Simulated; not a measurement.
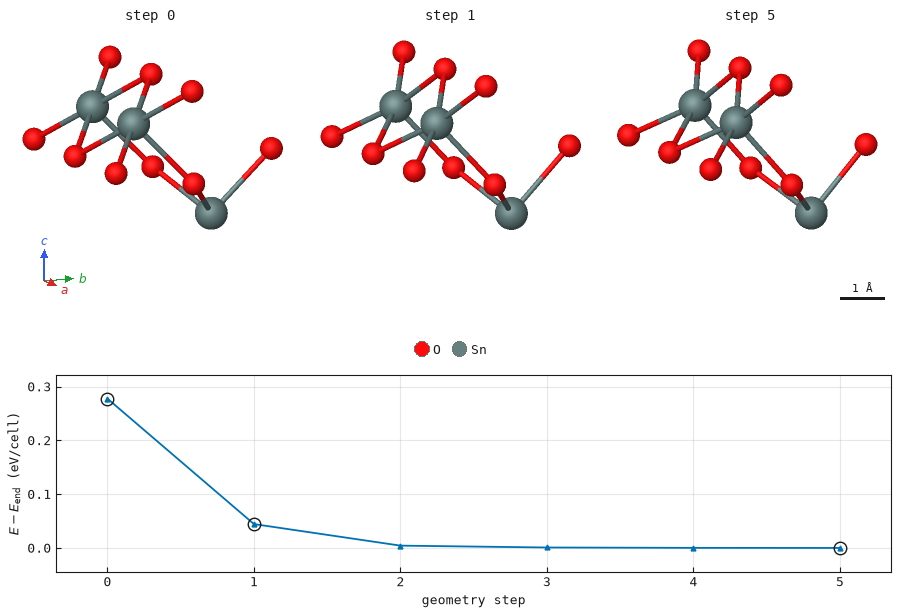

Frames of a constrained relaxation of a slab of composition SnO$_{2}$ (cut from the Pnnm phase), marked on the history of the run. A ball-and-stick model of the atoms within 4.2 Å of the atom that moves most (axes of the 2 × 2 repeat of the cell, outlined in the plane, without the vacuum), seen slightly off an axis.

Case: clean slab, lower half held. The slab is the (1 0 0) face of SnO2. 6 atoms are held fixed.

Theory: DFT PBEsol, scalar-relativistic, plane waves, PAW. (plane-wave cutoff 420 eV; k-point mesh 8 × 6 × 1; occupations gaussian; smearing width 0.05 eV; no spin polarisation; dipole correction; atoms relaxed in a fixed cell; force threshold 0.03 eV/Å; at most 70 steps)

Question: Describe the path.

Answer: After 5 geometry steps the energy has fallen by 0.278 eV per cell of the calculation. Largest force component left free by the constraints: 2.3 eV/Å at the start, 0.0082 eV/Å at the end. The atom that moves furthest is an O atom (0.31 Å at 60° to the normal (+c side)). By element the largest moves are O 0.31 Å, Sn 0.07 Å. The cell stays as it was. Near-neighbour distances that change, for instance: O–Sn 2.070 → 2.134 Å, O–Sn 2.070 → 2.009 Å, O–Sn 2.066 → 2.032 Å, O–Sn 2.070 → 2.079 Å. Among the angles between lasting bonds that change: O–Sn–O 180.0° → 165.0°, O–Sn–O 90.0° → 101.1°, Sn–O–Sn 101.7° → 106.1°. Cost: 5.7 min on 2 threads of Intel(R) Xeon(R) Processor @ 2.50GHz (Skylake/Cascade Lake) (shared host), peak memory 0.84 GiB. From step 0 to 1: an O atom moves most (0.19 Å), energy −0.233 eV per cell of the calculation. From step 1 to 5: an O atom moves most (0.12 Å), energy −44.4 meV per cell of the calculation.

```
step  E − E(0), meV/atom  largest force component, eV/Å
   0                0.00                         2.2993
   1              -19.44                         0.7360
   2              -22.78                         0.2429
   3              -23.06                         0.0947
   4              -23.12                         0.0412
   5              -23.13                         0.0082
```
